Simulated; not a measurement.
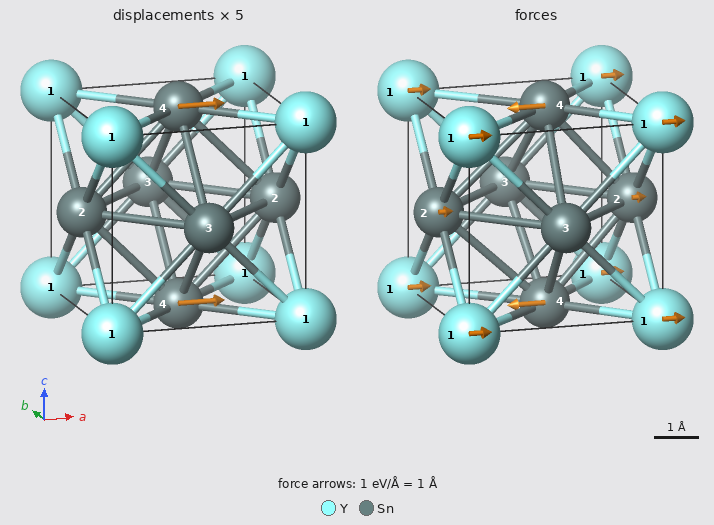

Left: a symmetric starting cell of YSn₃, with orange arrows for the displacements applied to it. Right: the displaced structure with the computed forces. The picture is a ball-and-stick view of the cell of the calculation, seen slightly off an axis.

These are results of DFT PBEsol, scalar-relativistic, plane waves, PAW, not measurements. Settings: plane-wave cutoff 420 eV; k-point mesh 8 × 8 × 8; occupations gaussian; smearing width 0.1 eV; no spin polarisation.

Q: How do the forces relate to the distortion?

A: A single atom, Sn4, is moved by 0.23 Å along +a. No relaxation follows. The starting cell wasn't computed here and needn't be at equilibrium, so the pressure needn't be due to the change alone. Some distances before and after: Sn–Y 3.299 → 3.144 to 3.462 Å, Sn–Sn 3.299 → 3.144 to 3.462 Å. The space group (tolerance 0.01 Å) goes from Pm-3m (No. 221) to Pmm2 (No. 25). The pressure is −0.3 GPa (not all of it need come from the change, since the unchanged cell can be under pressure at this level too). The principal stresses (compression positive) are −0.4 GPa along a, −0.5 GPa along c, none along the third axis. The largest force is 0.92 eV/Å, on Sn4, along −a. The forces mostly point back along the displacements (cosine −0.81).

The PBEsol single point behind this (4 atoms in its input) needed 30 s (wall time) on one thread (processor not recorded). The command was `dft run input.yaml --threads 1 --pin off --max-ram 1331MiB --backend cpu --events-out ev --progress --plain --runs-dir out`. The program was a development build.
